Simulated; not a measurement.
Read the following structure.

```xyz
2
Lattice="6.0450 0.0000 0.0000 0.0000 6.0752 0.0000 0.0000 0.0000 6.0450" Properties=species:S:1:pos:R:3 pbc="T T T"
Cs    0.0000    0.0000    0.0000
Cs    3.0225    3.0376    3.0225
```

> Describe what this structure looks like.

The element is caesium. Strictly the space group is I4/mmm (No. 139, within 0.01 Å). It is a distorted form of a body-centred cubic structure, space group Im-3m (No. 229) within 0.25 Å: body-centred cubic (W type). The cell holds two atoms. Each Cs atom is coordinated by eight Cs in a cubic arrangement at 5.24 Å. The bonds build a three-dimensional framework.

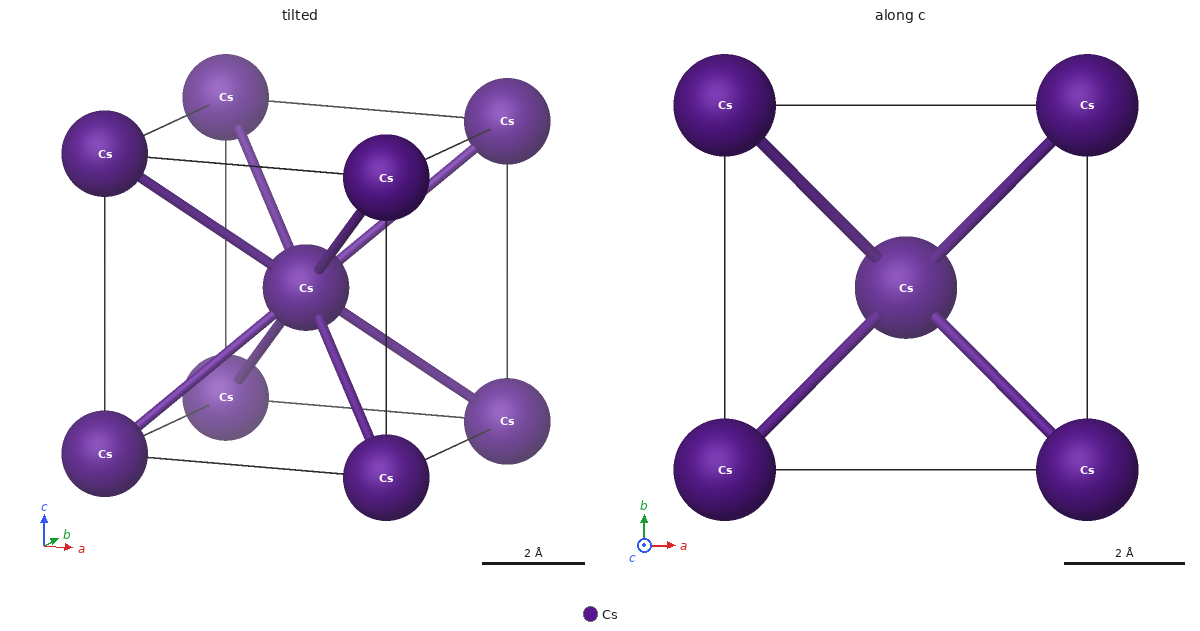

A ball-and-stick picture of a crystal structure, seen slightly off an axis and along the c axis. The lines enclose the drawn cell (a repeat of the simulation cell); boundary atoms appear with their images. Colours: caesium purple.

The cell started as a measured structure from the Crystallography Open Database. The cell was then strained or its atoms displaced on purpose. The program was used for an electronic-structure calculation on it.

Run time: the PBEsol single point behind this took 9.2 s (wall time) on one thread (processor not recorded). The program was a development build.
